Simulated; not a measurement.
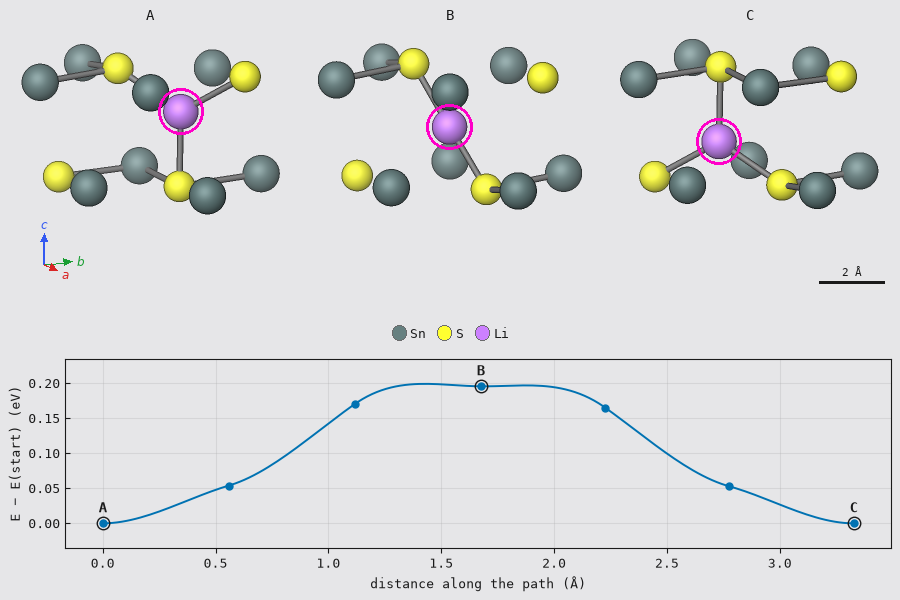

A search for the minimum-energy path of a defect cell of composition LiSn8S8 (cell charge +1) (17 atoms in the cell) by the nudged elastic band. Images are numbered from 0 (start) to 6 (end). Frames A to C are images 0, 3, 6. The picture is a ball-and-stick view of the atoms within 4.1 Å of the middle of the path, seen slightly off an axis. The moving atom is ringed, with any periodic copies. Bonds to atoms that aren't drawn are left out.

The calculation used an electronic-structure code, DFT PBE, scalar-relativistic, plane waves, PAW.

Input file:
```yaml
crystal:
  lattice:
    - [0.0, 4.0222570507, -4.4565669463]
    - [0.0, 4.0222570507, 4.4565669463]
    - [11.4474430525, 0.0, 0.0]
  atoms:
    - { symbol: Sn, position: [0.9441354133, 0.3058788419, 0.6112768929] }
    - { symbol: Sn, position: [0.4381946545, 0.8117961825, 0.6182811563] }
    - { symbol: Sn, position: [0.054529866, 0.689821324, 0.3905407557] }
    - { symbol: Sn, position: [0.5601983387, 0.1955342185, 0.3905299214] }
    - { symbol: Sn, position: [0.934180142, 0.8224494947, 0.8626984616] }
    - { symbol: Sn, position: [0.4275448707, 0.3158505652, 0.8626637565] }
    - { symbol: Sn, position: [0.156726672, 0.0932713765, 0.1332749909] }
    - { symbol: Sn, position: [0.5634708078, 0.686639906, 0.1292274611] }
    - { symbol: S, position: [0.1153428264, 0.1346820832, 0.3573956005] }
    - { symbol: S, position: [0.6117772902, 0.6382609735, 0.3546226686] }
    - { symbol: S, position: [0.8873001777, 0.8617277409, 0.6358836757] }
    - { symbol: S, position: [0.3882705156, 0.3626821767, 0.6358551794] }
    - { symbol: S, position: [0.1257514347, 0.6533015047, 0.1531450808] }
    - { symbol: S, position: [0.5966800712, 0.1243967365, 0.15314435] }
    - { symbol: S, position: [0.8808739006, 0.3691029252, 0.841134266] }
    - { symbol: S, position: [0.3858539811, 0.8641263562, 0.84685565] }
    - { symbol: Li, position: [0.866956669, 0.3831439597, 0.0455822715] }
total_charge: 1
basis:
  ecutwfc: 420
  xc_grid: 2
kpoints:
  mp_grid: { grid: [3, 3, 2], shift: [0.0, 0.0, 0.5] }
hamiltonian:
  xc: pbe
scf:
  occupations: { method: gaussian, width: 0.02 }
output:
  forces: true
neb:
  images: 5
  f_tol: 0.05
  max_iterations: 70
  order_check: false
  final_atoms:
    - { symbol: Sn, position: [0.9398016613, 0.3044657815, 0.6094700786] }
    - { symbol: Sn, position: [0.445470134, 0.810178676, 0.6094592443] }
    - { symbol: Sn, position: [0.0618053455, 0.6882038175, 0.3817188437] }
    - { symbol: Sn, position: [0.5558645867, 0.1941211581, 0.3887231071] }
    - { symbol: Sn, position: [0.9365291922, 0.813360094, 0.8707725389] }
    - { symbol: Sn, position: [0.343273328, 0.4067286235, 0.8667250091] }
    - { symbol: Sn, position: [0.0724551293, 0.1841494348, 0.1373362435] }
    - { symbol: Sn, position: [0.565819858, 0.6775505053, 0.1373015384] }
    - { symbol: S, position: [0.1117294844, 0.1373178233, 0.3641448206] }
    - { symbol: S, position: [0.6126998223, 0.6382722591, 0.3641163243] }
    - { symbol: S, position: [0.8882227098, 0.8617390265, 0.6453773314] }
    - { symbol: S, position: [0.3846571736, 0.3653179168, 0.6426043995] }
    - { symbol: S, position: [0.1141460189, 0.6358736438, 0.15314435] }
    - { symbol: S, position: [0.6191260994, 0.1308970748, 0.158865734] }
    - { symbol: S, position: [0.9033199288, 0.3756032635, 0.84685565] }
    - { symbol: S, position: [0.3742485653, 0.8466984953, 0.8468549192] }
    - { symbol: Li, position: [0.633043331, 0.1168560403, -0.0455822715] }
```

Command:
```bash
dft run input.yaml --threads 4 --pin off --max-ram 10240MiB --backend cpu --events-out ev --progress --plain --runs-dir out
```

Read off the barrier and say what moves.

Answer. The Li atom travels furthest, 2.27 Å from end to end, along [−3 −3 −1], on a path that bends up to 0.08 Å away from the straight line. At the highest image its nearest neighbour (S) is 2.28 Å away, against 2.34 Å at the start, and the surrounding atoms stand up to 0.33 Å off the mean of their end positions. The two ends have the same energy, and the highest point, image 3, lies 0.196 eV above the start. The band is converged.

Limits of the set-up: the periodic images lie only 6.0 Å apart, so the values are limited by the cell's size; the cell is charged, on a uniform background, and energies carry no finite-size correction.

Run time: the PBE path search behind this (17 atoms in its input) took 20 min of wall time on 4 threads of Arm Neoverse V1, with a peak memory of 2.6 GiB. The host was shared, so the time is rough. The program was a development build.
